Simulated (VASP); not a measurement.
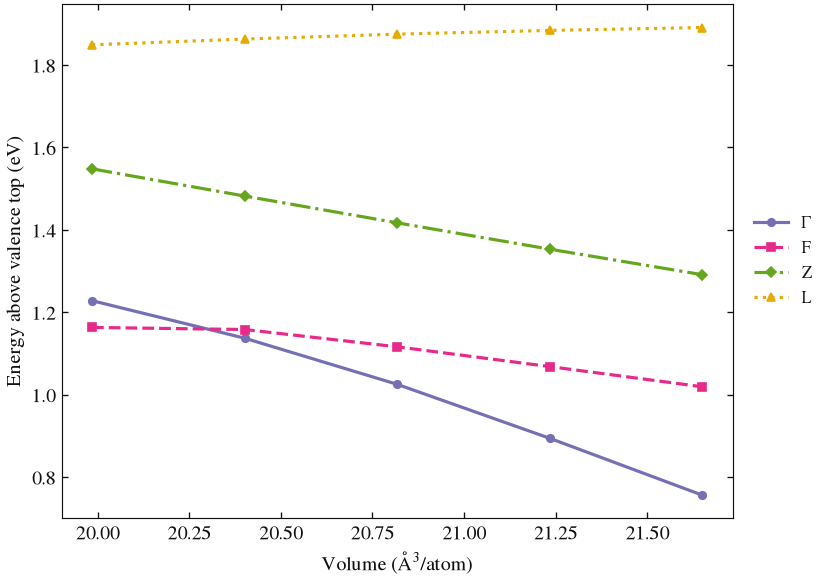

Lowest conduction level at each named k point, counted from the valence-band top at Γ. In reduced coordinates of the cell that was run, F is (0.5, 0.5, 0), Z is (0.5, 0.5, 0.5) and L is (0.5, 0, 0).

System: Ga₂AsP, space group R3m (No. 160), 4 atoms in the primitive cell. The cell is scaled at fixed shape and fractional positions. At 20.82 Å³/atom, a = 3.890 Å, c = 19.063 Å (hexagonal axes). Method: LDA, VASP PAW LDA potentials, release 64 (As, Ga_d, P), no spin polarisation, no spin-orbit coupling, 8×8×8 k mesh, 520 eV cutoff, Gaussian smearing of 0.02 eV (VASP 6.6.1).

Q: How does each level move from 19.98 Å³/atom to 21.65 Å³/atom?

A: Γ falls by 0.47 eV, F falls by 0.14 eV, Z falls by 0.26 eV and L rises by 0.04 eV.

Q: Does the lowest of these conduction levels change place?

A: Going by straight lines between the points, the lowest is the one at F up to about 20.30 Å³/atom and the one at Γ beyond. With the valence top at Γ, the lowest of these transitions turns from indirect to direct near 20.30 Å³/atom.

Q: What are the deformation potentials dE/d ln V?

A: Straight lines against ln V have slopes of −5.9 eV at Γ, −1.9 eV at F, −3.2 eV at Z and +0.5 eV at L.

The values:
```csv
volume,Γ (eV),F (eV),Z (eV),L (eV),pressure (GPa)
19.98 Å³/atom,1.23,1.16,1.55,1.85,3.6
20.40 Å³/atom,1.14,1.16,1.48,1.86,1.7
20.82 Å³/atom,1.03,1.12,1.42,1.88,0.0
21.23 Å³/atom,0.89,1.07,1.35,1.88,−1.6
21.65 Å³/atom,0.76,1.02,1.29,1.89,−3.0
```

Spin-orbit coupling is left out, which matters for As. LDA, GGA and most meta-GGA functionals understate gaps. The cell comes from a database of computed structures, and whether it is the stable form of this composition wasn't checked.

Timing: 5 timed runs behind this (LDA equation of state; inputs of 4 atoms) took 93 s to 1.9 min of wall time each (median 1.7 min), on 2 MPI ranks of AMD EPYC 9R14 (Zen 4). Launch command: `mpirun -np 2 vasp_std > vasp.out`. The hosts were shared with other jobs, which can slow a run.
